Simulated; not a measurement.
Input structure:

```
B C
1.0
     8.75281    0.00000    0.00000
     0.00000    5.59444    0.00000
    -2.43061    0.00000    4.42089
B C
24 6
Direct
  0.49185 0.00000 0.83746
  0.66323 0.83906 0.48469
  0.33144 0.16244 0.50462
  0.66323 0.16094 0.48469
  0.33144 0.83756 0.50462
  0.30656 0.00000 0.18058
  0.69001 0.00000 0.81185
  0.55752 0.74569 0.69478
  0.43929 0.25675 0.29920
  0.55752 0.25431 0.69478
  0.43929 0.74325 0.29920
  0.00053 0.00000 0.98907
  0.99185 0.50000 0.83746
  0.16323 0.33906 0.48469
  0.83144 0.66244 0.50462
  0.16323 0.66094 0.48469
  0.83144 0.33756 0.50462
  0.80656 0.50000 0.18058
  0.19001 0.50000 0.81185
  0.05752 0.24569 0.69478
  0.93929 0.75675 0.29920
  0.05752 0.75431 0.69478
  0.93929 0.24325 0.29920
  0.50053 0.50000 0.98907
  0.50305 0.00000 0.17502
  0.12422 0.00000 0.88159
  0.87947 0.00000 0.10395
  0.00305 0.50000 0.17502
  0.62422 0.50000 0.88159
  0.37947 0.50000 0.10395
```

### Characterise the structure given above.

The solid is B$_{4}$C. Its lattice is base-centred monoclinic, its space group Cm (No. 8). The cell comprises 6 formula units: 24 B, 6 C. C takes three kinds of site: 2a with six B at 1.66 to 1.76 Å; 2a with four B in a distorted tetrahedral arrangement at 1.43 to 1.61 Å; 2a with four B in a distorted tetrahedral arrangement at 1.43 to 1.61 Å. By contacts within bonding range, the coordination numbers are B 2 to 6 (mean 5.7). The bonds build a three-dimensional framework.

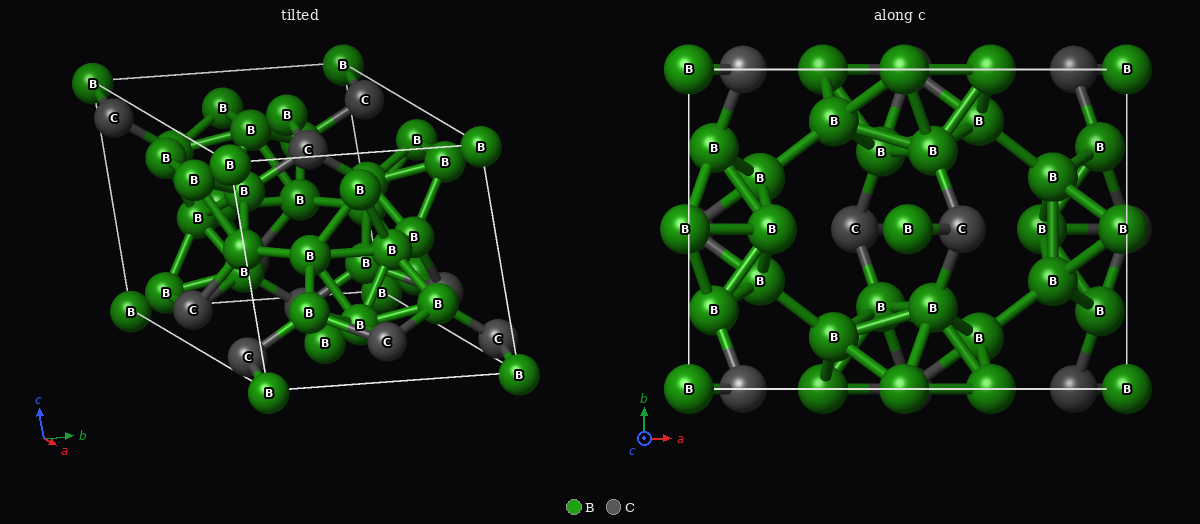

Crystal structure, ball-and-stick style, seen slightly off an axis and along the c axis. The parallelepiped is the conventional unit cell.

The initial geometry was a structure listed in the Materials Project. This is the structure after a relaxation with DFT, r2SCAN, plane waves, PAW.

Run time: the r2SCAN relaxation behind this (15 atoms in its input) took 16 s on one NVIDIA H100 GPU, with 2 threads of AMD EPYC 7R13 (Zen 3). The host was shared, so the time is rough. The program was a development build.
